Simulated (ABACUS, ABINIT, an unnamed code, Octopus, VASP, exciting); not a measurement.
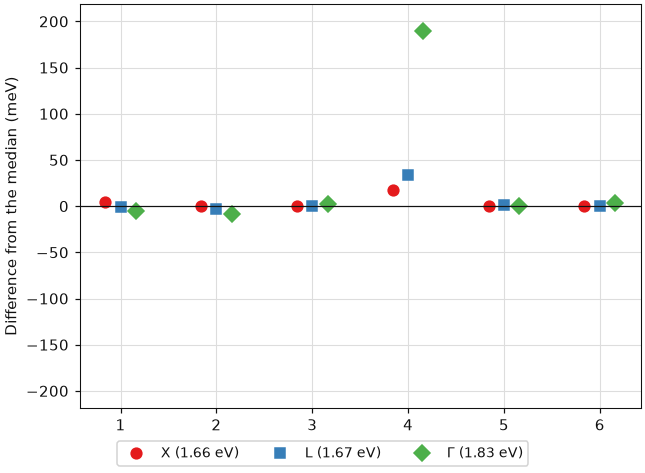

Lowest conduction level at each named k point, counted from the valence-band top at Γ, for zincblende GaP, space group F-43m, 2 atoms in the primitive cell; cubic a = 5.451 Å. Six programs ran PBE (no spin polarisation, no spin-orbit coupling) on the same cell and 8×8×8 k mesh. The plot shows each result less the median of the plane-wave, real-space and all-electron runs, which the legend gives.

Question: The programs are ABACUS LCAO, ABINIT, the unnamed code, Octopus, VASP and exciting. Which number lies farthest out, and which program is it likely to be?

Answer: Number 4, off by +190 meV at Γ; it is ABACUS LCAO (local basis). The numbers: 1 exciting; 2 Octopus; 3 VASP; 4 ABACUS LCAO; 5 ABINIT; 6 the unnamed code.

The plane-wave, real-space and all-electron programs (unnamed code, Octopus, VASP, exciting and ABINIT) agree within 12 meV at these points. ABACUS LCAO departs by up to +190 meV (at Γ).

```csv
program,kind,valence electrons,X (eV),L (eV),Γ (eV)
exciting,all-electron,–,1.659,1.672,1.820
Octopus,real-space grid,18,1.655,1.670,1.817
VASP,plane waves,18,1.655,1.673,1.827
ABACUS LCAO,local basis,18,1.672,1.707,2.015
ABINIT,plane waves,18,1.655,1.674,1.825
unnamed code,plane waves,18,1.655,1.673,1.828
```

Settings. all-electron LAPW+lo, shipped species files, valence relativity iora*, Fermi-Dirac smearing of 0.05 eV (exciting sodium). pseudodojo_pbe (PseudoDojo 0.5, PBE), Fermi-Dirac smearing of 0.05 eV (Octopus). VASP PAW PBE potentials, release 64 (Ga_d, P), 520 eV cutoff, Fermi-Dirac smearing of 0.05 eV (VASP 6.6.1). PseudoDojo NC SR 0.4.1 PBE standard, DZP LCAO (the cutoffs set its grid) basis, Fermi-Dirac smearing of 0.05 eV (ABACUS). JTH PAW PBE v2.0, 544 eV cutoff, Fermi-Dirac smearing of 0.05 eV (ABINIT 10.8.3 (patched build)). Unnamed-code PAW, 420 eV cutoff, Fermi-Dirac smearing of 0.05 eV (unnamed code).

Measured GaP has its conduction bottom near X; the order of its valleys hangs on the functional and the volume. LDA, GGA and most meta-GGA functionals understate gaps. ABACUS LCAO: the atomic orbitals were generated for these runs and aren't a published set. ABACUS LCAO: the basis of atomic orbitals isn't converged, which shifts gaps and empty levels.

Cost of the runs:

|  | ABACUS | ABINIT | unnamed code | Octopus | VASP | exciting |
| --- | --- | --- | --- | --- | --- | --- |
| wall time | – | – | 1.3 s | – | – | – |
| run on | – | – | 1 thread | – | – | – |
| processor | – | – | Intel Xeon at 2.3 GHz | – | – | – |
| launch command | `OMP_NUM_THREADS=1 mpirun -np 4 abacus > log` | `abinit run.abi > log 2>&1` | `dft run input.yaml --threads 1 --pin off --max-ram 3584MiB --backend cpu --events-out ev --progress --plain --runs-dir out` | `OMP_NUM_THREADS=1 octopus > out.log` | `mpirun -np 1 vasp_std > vasp.out` | `OMP_NUM_THREADS=1 exciting_smp` |

Time is that of a single run on a host shared with other jobs, which can slow it. A time includes anything else that the run computed. The unnamed code was a development build.
